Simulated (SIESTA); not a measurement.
## Cu₃N: 7 runs along one coordinate

System: Cu₃N (Pm-3m, 4 atoms in the cell).
Method: Kohn-Sham DFT of a periodic cell, LDA, PseudoDojo 0.4 standard, converted to PSML, no spin polarisation (SIESTA 5.4.2).

The 7 runs differ only in the geometry, by an even scaling of the cell at fixed fractional positions. The structure derives from an entry of the Crystallography Open Database.

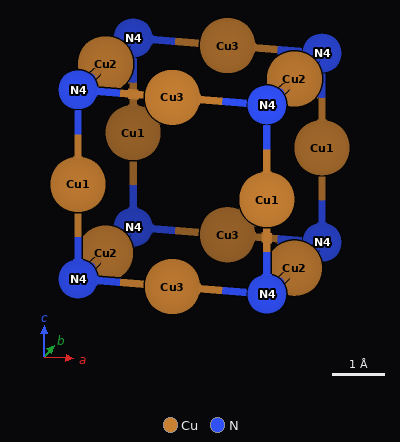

Figure 1. The structure of run 4 (ball-and-stick view of the cell of the calculation, seen slightly off an axis; atoms are numbered from 1 in the order of the input). An atom can appear more than once, as a periodic image.

**Input of run 4**
```
SystemName                      Cu3N
SystemLabel                     Cu3N
NumberOfSpecies                 2
NumberOfAtoms                   4
%block ChemicalSpeciesLabel
  1  29 Cu
  2   7 N
%endblock ChemicalSpeciesLabel

LatticeConstant                 1.0 Ang
%block LatticeVectors
     3.8070000000     0.0000000000     0.0000000000
     0.0000000000     3.8070000000     0.0000000000
     0.0000000000     0.0000000000     3.8070000000
%endblock LatticeVectors
AtomicCoordinatesFormat         Fractional
%block AtomicCoordinatesAndAtomicSpecies
     0.0000000000     0.0000000000     0.5000000000  1  Cu
     0.0000000000     0.5000000000     0.0000000000  1  Cu
     0.5000000000     0.0000000000     0.0000000000  1  Cu
     0.0000000000     0.0000000000     0.0000000000  2  N
%endblock AtomicCoordinatesAndAtomicSpecies

%block kgrid.MonkhorstPack
    7   0   0  0.0
    0   7   0  0.0
    0   0   7  0.0
%endblock kgrid.MonkhorstPack
XC.Functional                   LDA
XC.Authors                      PW92
PAO.BasisSize                   DZP
PAO.EnergyShift                 0.003 Ry
Mesh.Cutoff                     800 Ry
OccupationFunction              FD
ElectronicTemperature           0.05 eV
MaxSCFIterations                120
SCF.MustConverge                false
SCF.Mixer.Method                Pulay
SCF.Mixer.Weight                0.25
SCF.Mixer.History               8
SCF.DM.Tolerance                5.0e-05
SCF.H.Tolerance                 1.0e-03 eV
WriteForces                     true
Charge.Mulliken                 end
%block PAO.Basis
  Cu 5
  n=3 0 2
    2.379 0.000
  n=4 0 2
    7.181 0.000
  n=3 1 2
    2.662 0.000
  n=4 1 1
    7.181
  n=3 2 2
    4.908 0.000
%endblock PAO.Basis
```

Command:
```bash
siesta < Cu3N.fdf > Cu3N.out 2>&1
```

Run 3 differs from it as follows:
```diff
-     3.8070000000     0.0000000000     0.0000000000
-     0.0000000000     3.8070000000     0.0000000000
-     0.0000000000     0.0000000000     3.8070000000
+     3.7814488946     0.0000000000     0.0000000000
+     0.0000000000     3.7814488946     0.0000000000
+     0.0000000000     0.0000000000     3.7814488946
```

**Results, with one run withheld**

| run | volume per atom (Å³) | free energy per atom, from the lowest run given (meV) | pressure (GPa) | gap on the mesh (eV) |
| --- | --- | --- | --- | --- |
| 1 | 12.966 | 0.00 | 0.78 | 1.00 |
| 2 | 13.242 | 1.36 | −2.31 | 1.03 |
| 3 | 13.518 | ? | ? | ? |
| 4 | 13.794 | 18.14 | −7.22 | 1.08 |
| 5 | 14.070 | 32.45 | −9.39 | 1.11 |
| 6 | 14.346 | 50.30 | −11.31 | 1.13 |
| 7 | 14.622 | 71.24 | −12.97 | 1.10 |

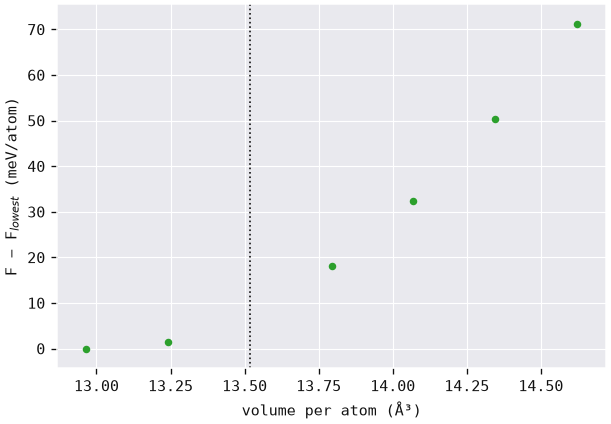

Figure 2. Free energy per atom of the runs given; the dotted line marks run 3.

Estimate the energy of run 3 from the others.

A cubic polynomial in V^(−2/3) (the Birch–Murnaghan form), fitted to the 6 runs given, misses them by at most 0.04 meV per atom. With x = V^(−2/3) − 0.17365 Å⁻², it reads F = 19.267 − 5565.3 x + 3.9708e+05 x² + 2.6155e+05 x³ (meV per atom). At run 3 it gives 7.59 meV per atom, and the run itself gives 7.67. The slope of the fit gives a pressure −dF/dV of −4.90 GPa there, and the run prints −4.93 GPa. The fit has its minimum at 13.028 Å³ per atom, where V d²F/dV² gives 144 GPa: the bulk modulus at this level, since symmetry fixes the shape and the positions. The gap on the mesh lies between 1.00 eV (run 1) and 1.13 eV (run 6); run 3 has 1.05 eV. These are gaps of this functional on this mesh, which can miss the band edges; they aren't the measured gap.

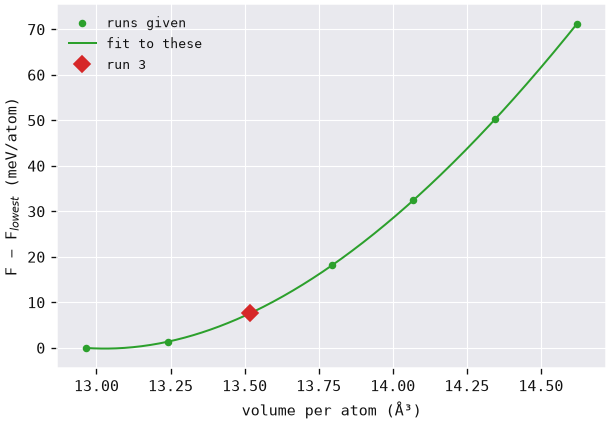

Figure 3. The fit and the withheld run.

**Some lines of the output (run 3)**
```
[...]
outcell: Cell volume (Ang**3)        :     54.0723
stepf: Fermi-Dirac step function
siesta: Etot    =    -15699.668022
siesta: FreeEng =    -15699.680579
        iscf     Eharris(eV)        E_KS(eV)     FreeEng(eV)     dDmax    Ef(eV) dHmax(eV)
siesta: E_KS(eV) =           -15745.6966
siesta: E_KS - E_eggbox =    -15745.6966
siesta: Etot    =    -15745.696625
siesta: FreeEng =    -15745.696629
siesta:         Fermi =      -2.887433
siesta: Cell volume =         54.072283 Ang**3
    Orbital volume contribution        =           2.779515 eV
```

Notes: Points of doubt noted for this run: mulliken charges of long orbitals. With a small basis of atomic orbitals these values can differ much from converged plane-wave results.

Timing: 7 timed runs behind this (LDA single point; inputs of 4 atoms) took 53 to 67 s of wall time each (median 57 s), on one thread of AMD EPYC 7R43 (Zen 3). Launch command of the longest: `siesta Cu3N.fdf > Cu3N.out 2>&1`. The hosts were shared with other jobs.
